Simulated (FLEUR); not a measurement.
System: Be (space group P6_3/mmc).

Computed with FLEUR MaX-R8.1 (later development tree): all-electron LAPW DFT, no spin polarisation; energies at scaled volumes of the given cell, shape and fractions fixed, counted from the fit's minimum, third-order Birch-Murnaghan fit. All runs: no spin polarisation.

```tsv
setting	value
k mesh	13×13×8
occupations	Fermi–Dirac
smearing width	0.05 eV
potentials	all electron
```

What does the calculation give for the energy against volume, with one curve for each functional? The cases: PBEsol; PBE.

The fitted equilibrium volumes, smallest first, are PBEsol 7.839, PBE 7.913 Å³/atom. The fitted bulk moduli, smallest first, are PBE 123.2, PBEsol 124.0 GPa.

PBEsol:
```tsv
volume (Å³/atom)	energy (meV/atom)
7.6192	2.48
7.7813	0.17
8.1055	3.35
8.4297	15.53
8.5918	24.54
```

PBE:
```tsv
volume (Å³/atom)	energy (meV/atom)
7.6192	4.44
7.7813	0.86
7.9434	0.04
8.1055	1.75
8.2676	5.72
8.4297	11.81
8.5918	19.83
```

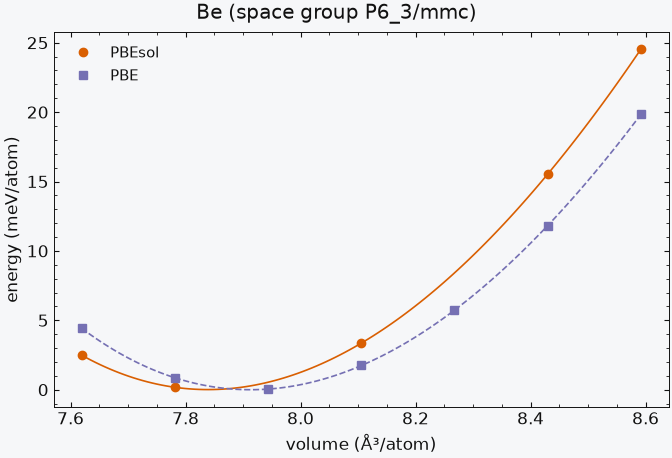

Keep in mind: the atomic fractions, and in a volume scan the shape, are frozen while scaling, which makes layered, chain and framework solids too stiff.
